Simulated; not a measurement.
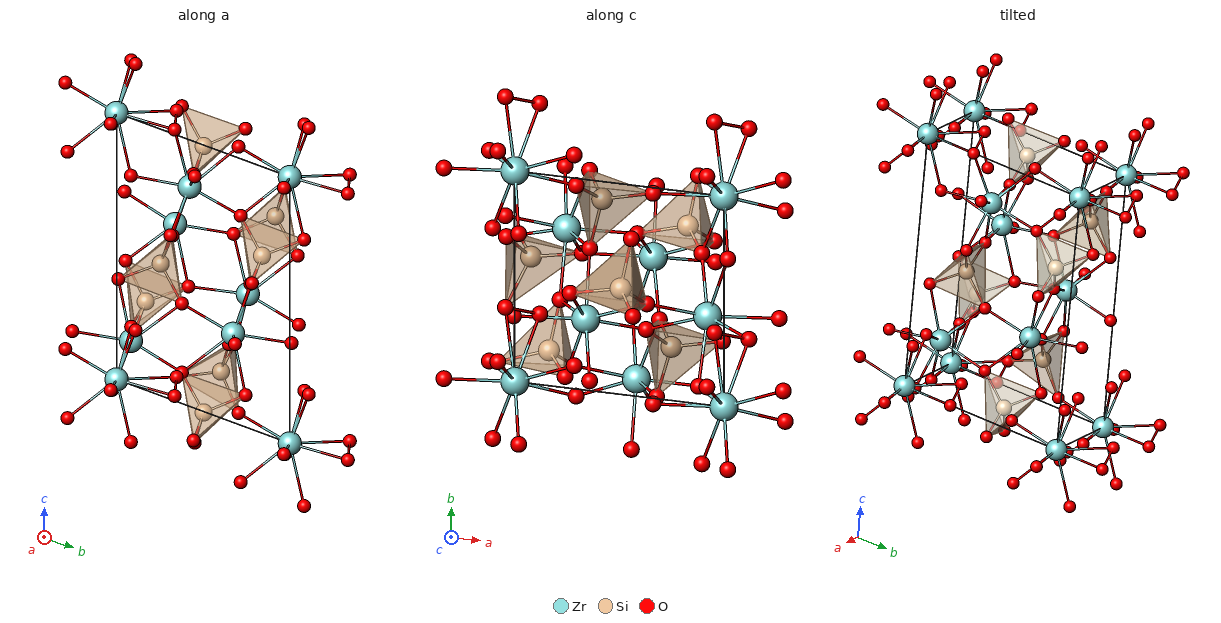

A polyhedral rendering, viewed along the a axis, along the c axis and slightly off an axis. The simulation cell is outlined; an atom on or near a face, edge or corner is repeated at each equivalent position. Some atoms of the next cells are drawn as well. Cell: a = 6.678 Å, b = 6.678 Å, c = 10.195 Å, α = 109.12°, β = 109.12°, γ = 90.00°.

The stoichiometry is Zr$_{6}$Si$_{6}$O$_{25}$. The space group is P1: only translations remain. The cell has 37 atoms, namely 6 Zr, 6 Si, 25 O.

Provenance: a structure listed in the Materials Project, repeated into a supercell with a point defect put in. The atoms were relaxed in a fixed cell with the program, DFT PBE, scalar-relativistic, plane waves, PAW.

Run time: the PBE relaxation behind this (37 atoms in its input) needed 3 min on 8 threads of Arm Neoverse V1, with a peak memory of 2.5 GiB. The host was shared with other jobs. The program was a development build.
